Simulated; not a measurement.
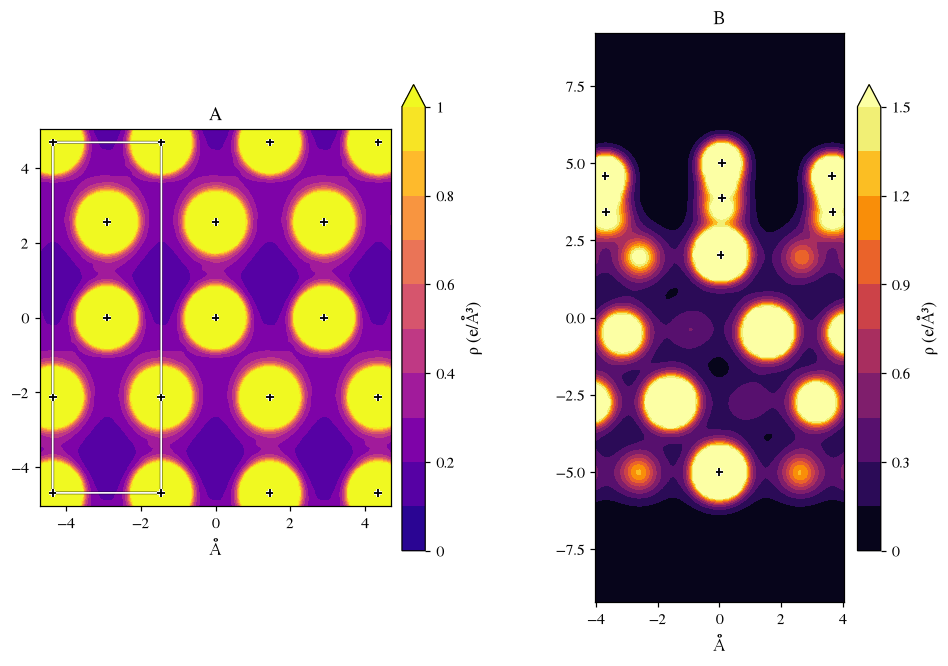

The valence electron density of 2 systems, each on a plane through atoms (crosses mark nuclei in the plane).

The calculation used DFT r2SCAN, scalar-relativistic, plane waves, PAW.

System 1: TiNi, the (001) plane of the conventional cell. Space group Cmcm; computed without spin polarisation.

```yaml
crystal:
  lattice:
    - [2.89119, 0.00000, -0.24934]
    - [-0.79928, 0.00000, -9.34037]
    - [0.00000, 3.97418, 0.00000]
  atoms:
    - { symbol: Ti, position: [0.00000, 0.64235, 0.75000] }
    - { symbol: Ti, position: [0.50000, 0.14235, 0.75000] }
    - { symbol: Ti, position: [0.50044, 0.85810, 0.25000] }
    - { symbol: Ti, position: [0.00044, 0.35810, 0.25000] }
    - { symbol: Ni, position: [0.50006, 0.58559, 0.25000] }
    - { symbol: Ni, position: [0.00006, 0.08559, 0.25000] }
    - { symbol: Ni, position: [0.00038, 0.91485, 0.75000] }
    - { symbol: Ni, position: [0.50038, 0.41485, 0.75000] }
```

System 2: Pt$_{8}$CO (slab), the (110) plane of the calculation cell, a cut from vacuum to vacuum. Relaxed with some atoms or directions held in place (force components of up to 0.6 eV/Å remain).

```cif
data_structure
_symmetry_space_group_name_H-M 'P 1'
_symmetry_Int_Tables_number 1
_cell_length_a 5.5494
_cell_length_b 4.8059
_cell_length_c 24.7966
_cell_angle_alpha 90.000
_cell_angle_beta 90.000
_cell_angle_gamma 90.000
_cell_volume 661.32
loop_
_atom_site_label
_atom_site_type_symbol
_atom_site_fract_x
_atom_site_fract_y
_atom_site_fract_z
_atom_site_occupancy
Pt1 Pt 0.00000 0.00000 0.36295 1
Pt2 Pt 0.50000 0.00000 0.36295 1
Pt3 Pt 0.25000 0.50000 0.36295 1
Pt4 Pt 0.75000 0.50000 0.36295 1
Pt5 Pt 0.25000 0.16667 0.45432 1
Pt6 Pt 0.75000 0.16667 0.45432 1
Pt7 Pt 0.00000 0.66667 0.45432 1
Pt8 Pt 0.50000 0.66667 0.45432 1
Pt9 Pt 0.00000 0.32817 0.55046 1
Pt10 Pt 0.50000 0.33273 0.54433 1
Pt11 Pt 0.24381 0.82789 0.54652 1
Pt12 Pt 0.75619 0.82789 0.54652 1
Pt13 Pt 0.00000 0.98751 0.64695 1
Pt14 Pt 0.50000 0.98851 0.63304 1
Pt15 Pt 0.25316 0.48540 0.64361 1
Pt16 Pt 0.74684 0.48540 0.64361 1
C1 C 0.00000 0.97664 0.72092 1
O1 O 0.00000 0.97290 0.76683 1
C2 C 0.50000 0.50101 0.70244 1
O2 O 0.50000 0.50696 0.74956 1
```

Match each panel to its system.

Answer. Panel A is system 1, TiNi: the plane holds Ti and Ni. Ti–Ni (2.55 Å): ρ at the midpoint is about 0.31 e/Å³. Panel B is system 2, Pt$_{8}$CO: the plane holds Pt, C and O. C–O (1.14 Å): ρ is about 4 e/Å³ halfway.

Wall times: r2SCAN relaxation (20 atoms), 12 min on 4 threads of Intel Xeon Platinum 8488C (Sapphire Rapids); r2SCAN cell relaxation (4 atoms), 17 min on 2 threads of Intel Xeon Platinum 8375C (Ice Lake). Launch command of the longer: `dft run input.yaml --threads 2 --pin off --max-ram 6144MiB --backend cpu --events-out ev --progress --plain --runs-dir out`. The times give a sense of scale, and aren't a controlled comparison. The hosts were shared, and the program was a development build.
